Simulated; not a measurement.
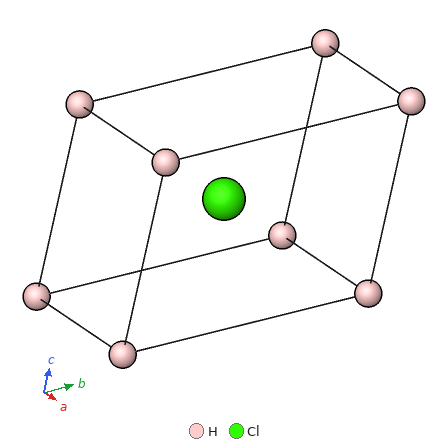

System: HCl, space group Fm-3m (No. 225). The picture shows the cell.

Starting cell:
```yaml
crystal:
  lattice:
    - [0.00000, 2.73750, 2.73750]
    - [2.73750, 0.00000, 2.73750]
    - [2.73750, 2.73750, 0.00000]
  atoms:
    - { symbol: H, position: [0.00000, 0.00000, 0.00000] }
    - { symbol: Cl, position: [0.50000, 0.50000, 0.50000] }
```

Computed with an electronic-structure code: all atoms of one element of a crystal moved along a line, all else fixed, by plane-wave density functional theory with PAW datasets, free energies less that of the undisturbed cell, pressure positive in compression; scalar-relativistic. Level: PBE with D3(BJ), no spin polarisation.

- wave cutoff: 420 eV
- k mesh: 16×16×16
- occupations: Gaussian
- smearing width: 0.15 eV
- k shift: (0, 0, 0) (mesh steps)
- start: as given
- moved element: H
- direction: (0, 0, 1) (Cartesian unit vector)

The points at displacement −0.075, −0.025, 0.05 and 0.1 follow from computed ones by symmetry.

Describe the result: the energy change, force along the direction (sum over moved atoms) and pressure against displacement. The displacement takes the values −0.1000, −0.0750, −0.0500, −0.0250, 0.0000, 0.0125, 0.0250, 0.0375, 0.0500, 0.0625, 0.0750, 0.0875, 0.1000 Å.

The energy falls towards negative values, so the start isn't a stationary minimum along this path. The energy change is −0.0187 eV/cell at displacement −0.1000 Å and −0.0187 eV/cell at 0.1000 Å; the lowest computed point is at displacement −0.1000 Å (−0.0187 eV/cell), at the edge of the range, so the minimum may lie beyond it; the curve passes over a maximum at 0.0000 Å (0.0000 eV/cell). The force along the direction (sum over moved atoms) rises from −0.3746 eV/Å at displacement −0.1000 Å to 0.3746 eV/Å at 0.1000 Å, and changes sign near 0.000 Å. The pressure goes from −9.790 GPa at displacement −0.1000 Å to −9.790 GPa at 0.1000 Å, not monotonically, with a high of −9.770 GPa at 0.0000 Å.

```tsv
displacement (Å)	energy change (eV/cell)	force along the direction (sum over moved atoms) (eV/Å)	pressure (GPa)
-0.1000	-0.0187	-0.3746	-9.790
-0.0750	-0.0105	-0.2808	-9.781
-0.0500	-0.0047	-0.1871	-9.774
-0.0250	-0.0012	-0.0935	-9.771
0.0000	0.0000	0.0000	-9.770
0.0125	-0.0003	0.0468	-9.770
0.0250	-0.0012	0.0935	-9.771
0.0375	-0.0026	0.1403	-9.772
0.0500	-0.0047	0.1871	-9.774
0.0625	-0.0073	0.2339	-9.777
0.0750	-0.0105	0.2808	-9.781
0.0875	-0.0143	0.3277	-9.785
0.1000	-0.0187	0.3746	-9.790
```

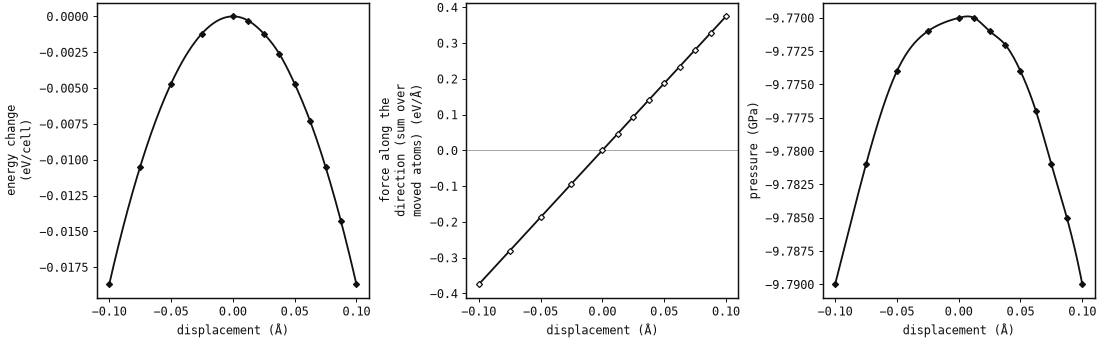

Limits of the calculation: reference crystal is not relaxed.

Run times: 9 of the runs behind this (PBE+D3(BJ) single point; inputs of 2 atoms) needed 2.3 to 7.1 s of wall time each (median 5.9 s), on one thread (processor not recorded). Launch command: `dft run input.yaml --threads 1 --pin off --max-ram 1228MiB --backend cpu --events-out ev --progress --plain --runs-dir out`. The program was a development build.
